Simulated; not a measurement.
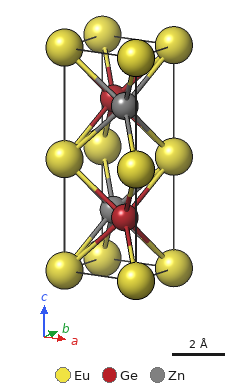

Crystalline EuZnGe (built on the EuZnGe-type type) (coarse preliminary run), before the relaxation. The picture is a ball-and-stick view of the cell of the calculation, seen slightly off an axis.

These are results of DFT PBE+U, scalar-relativistic, plane waves, PAW, not measurements.

The input:
```yaml
crystal:
  lattice:
    - [4.2801082499, 0.0, 0.0]
    - [-2.140054125, 3.7066824754, 0.0]
    - [0.0, 0.0, 8.66232078]
  atoms:
    - { symbol: Eu, position: [0.0, 0.0, 0.5], spin: 7.62 }
    - { symbol: Eu, position: [0.0, 0.0, 0.0], spin: 7.62 }
    - { symbol: Ge, position: [0.6666666667, 0.3333333333, 0.25] }
    - { symbol: Ge, position: [0.3333333333, 0.6666666667, 0.75] }
    - { symbol: Zn, position: [0.6666666667, 0.3333333333, 0.75] }
    - { symbol: Zn, position: [0.3333333333, 0.6666666667, 0.25] }
basis:
  ecutwfc: 420
  ecutrho_ratio: 4
kpoints:
  mp_grid: { grid: [6, 6, 2] }
hamiltonian:
  xc: pbe
  hubbard: { sites: [{ species: Eu, l: f, u_eff: 6.0 }] }
scf:
  occupations: { method: gaussian, width: 0.05 }
  lower_state_search: "off"
output:
  forces: true
  stress: true
  eigenvalues: true
  populations: true
magnetization:
  spin_polarized: true
relax:
  f_tol: 0.04
  max_steps: 40
  cell: { stress_tol: 0.4, fix: [volume] }
checkpoint:
  read: start.run
  write: ck
  compress: false
  write_wavefunctions: false
  write_every: 100000
```

Command:
```bash
dft run input.yaml --threads 4 --pin off --max-ram 7168MiB --backend cpu --events-out ev --progress --plain --runs-dir out
```

> Where does the relaxation end?

No atom moves by more than 0.005 Å relative to the cell. The drawn cell changes at constant volume: a = b 4.280 → 4.342 Å (+1.4 %), c 8.662 → 8.418 Å (−2.8 %). Some distances before and after: Ge3–Zn6 2.471 → 2.507 Å, Eu1–Zn5 3.286 → 3.273 Å, Eu1–Ge3 3.286 → 3.273 Å. The space group stays P6_3/mmc (No. 194). After 2 accepted moves (3 points after the start) the energy has fallen by 19.2 meV per cell of the calculation. All forces vanish by symmetry, so only the cell relaxes. Pressure: 2.88 GPa at the start and 2.15 GPa at the end. At 1 point the geometry stayed and the basis and grid were re-selected for the new cell (energy shift of less than 0.05 meV per cell of the calculation at most each time). The run took 19 s on 4 threads of Arm Neoverse V2, on a shared host, peak memory 0.77 GiB.

The end point in the same view:

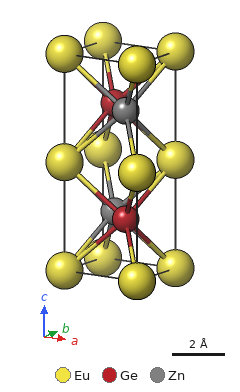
